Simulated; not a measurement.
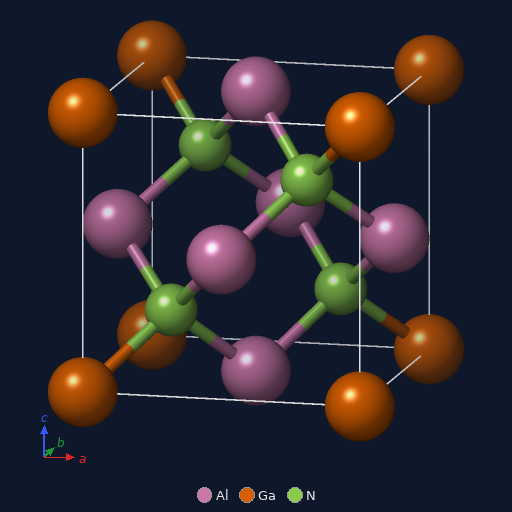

System: Al₃GaN₄, space group P-43m (No. 215). The picture shows the conventional cell.

Input of the run:
```
crystal:
  lattice:
    - [4.3702240526, 0.0, 0.0]
    - [0.0, 4.3702240526, 0.0]
    - [0.0, 0.0, 4.3702240526]
  atoms:
    - { symbol: Al, position: [0.5, 0.5, 0.0] }
    - { symbol: Al, position: [0.5, 0.0, 0.5] }
    - { symbol: Al, position: [0.0, 0.5, 0.5] }
    - { symbol: Ga, position: [0.0, 0.0, 0.0] }
    - { symbol: "N", position: [0.7448945398, 0.7448945398, 0.2551054602] }
    - { symbol: "N", position: [0.7448945398, 0.2551054602, 0.7448945398] }
    - { symbol: "N", position: [0.2551054602, 0.7448945398, 0.7448945398] }
    - { symbol: "N", position: [0.2551054602, 0.2551054602, 0.2551054602] }
basis:
  ecutwfc: 420
kpoints:
  mp_grid: { grid: [6, 6, 6] }
hamiltonian:
  xc: lda
scf:
  occupations: { method: fixed }
output:
  eigenvalues: true
phonons:
  method: dfpt
  dielectric: true
  rigid_motions: translations
  eigenvectors: true
```

Run as:
```bash
dft run input.yaml --threads 2 --pin off --max-ram 6144MiB --backend cpu --events-out ev --progress --plain --runs-dir out
```

How it was computed, with an electronic-structure code: harmonic phonon frequencies at the zone centre with atoms at rest in the given cell, without the long-range term of polar modes, the three translations left out, imaginary frequencies are negative; plane waves with PAW datasets, Γ-centred k mesh. Level: LDA, no spin polarisation.

- wave cutoff: 420 eV
- k mesh: 6×6×6
- occupations: fixed
- pressure: 0 GPa
- phonon method: linear response

Predict the zone-centre optical phonon frequencies (the three acoustic modes are left out).

No frequency is imaginary, so the structure is stable to these displacements (zone-boundary modes weren't tested here). The highest mode lies at 716.8 cm⁻¹ (without the field of polar modes). The optical modes lie at 248.4 (×3), 334.7 (×3), 528.4 (×3), 622.9 (×3), 671.3 (×3), 673.6 (×3), 701.9, 716.8 (×2) cm⁻¹.

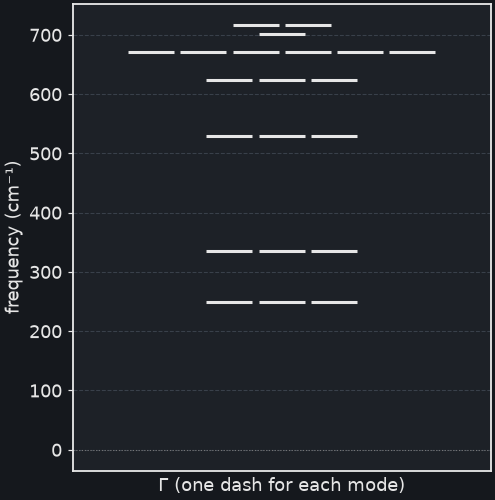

Timing: a run of the LDA phonon calculation behind this needed 92 s (wall time) on 2 threads of Intel Xeon at 2.7 GHz, with a peak memory of 1.4 GiB. The host was shared, and the program was a development build.
